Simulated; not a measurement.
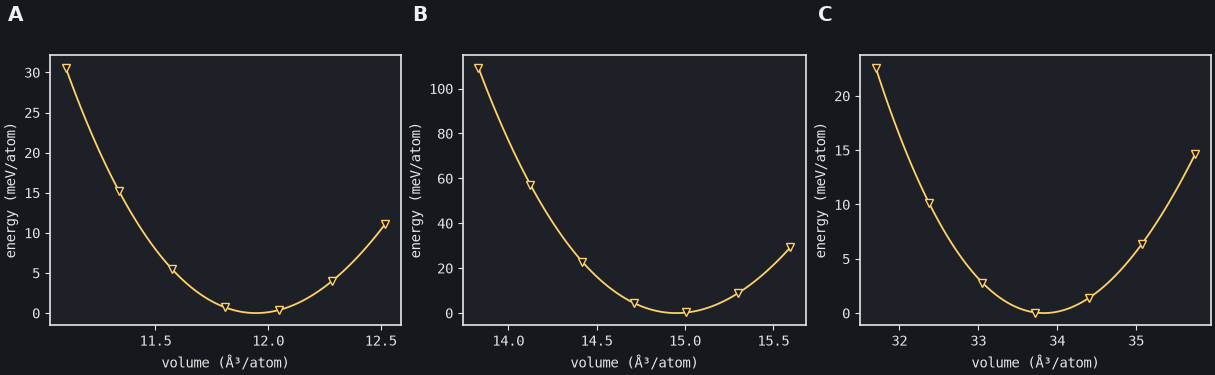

Each panel shows the energy against volume for one of these solids: BiTe, R-3m (No. 166); Cu, Fm-3m (No. 225); Re, P6_3/mmc (No. 194).

Method: plane-wave DFT, no spin polarisation; energies at scaled volumes of the given cell, shape and fractions fixed, counted from the fit's minimum, third-order Birch-Murnaghan fit. Level: PBE.

Match the panels to the solids.

A is Cu (energy from 0.37 meV/atom to 30.59 meV/atom, V0 11.95 Å³/atom, B0 142 GPa); B is Re (energy from 0 meV/atom to 109 meV/atom, V0 14.95 Å³/atom, B0 363 GPa); C is BiTe (energy from 0.05 meV/atom to 22.59 meV/atom, V0 33.83 Å³/atom, B0 47.8 GPa).

For BiTe, limits of the calculation: spin-orbit coupling left out, heavy elements; shape and atomic fractions are frozen while scaling, which makes layered, chain and framework solids too stiff.

For Re, limits of the calculation: shape and atomic fractions are frozen while scaling, which makes layered, chain and framework solids too stiff.

Time and hardware: 3 timed runs behind this (PBE equation of state) needed 4.8 to 13 s of wall time each, on 2 threads of Arm Neoverse V1 or Arm Neoverse V2. The hosts were shared, so the times are rough. The program was a development build.
